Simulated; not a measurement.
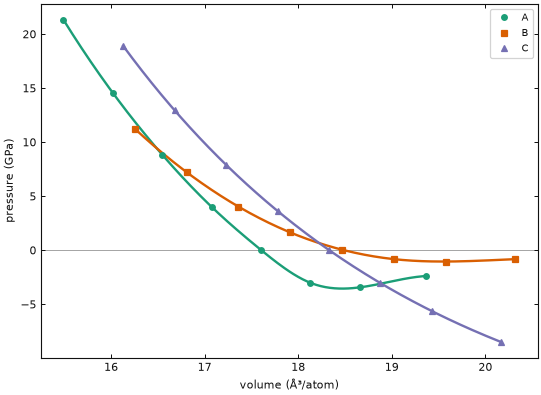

The figure shows the pressure against volume, with one curve for each compound, for BiClO, HfSiSe and TiGeSb (all in space group P4/nmm (No. 129)). The labels are replaced by letters.

Calculation: third-order Birch-Murnaghan fit to density functional energies at scaled volumes of the given relaxed cell, shape and atoms relaxed at each volume (as far as symmetry leaves them free); energies count from the fitted minimum; plane waves with PAW datasets, Γ-centred k mesh. Level: PBEsol, no spin polarisation.

wave cutoff 420 eV; occupations Gaussian.

Which letter stands for which compound?

Answer. A: HfSiSe; B: BiClO; C: TiGeSb.

Note: poor fit (HfSiSe); pressure derivative unusual (HfSiSe, BiClO).

Cost: 24 of the runs behind this (inputs of 6 atoms) took 9.5 s to 4.1 min of wall time each (median 88 s), on 1 to 2 threads of various Arm Neoverse and Intel Xeon processors. The hosts were shared with other jobs. The program was a development build.
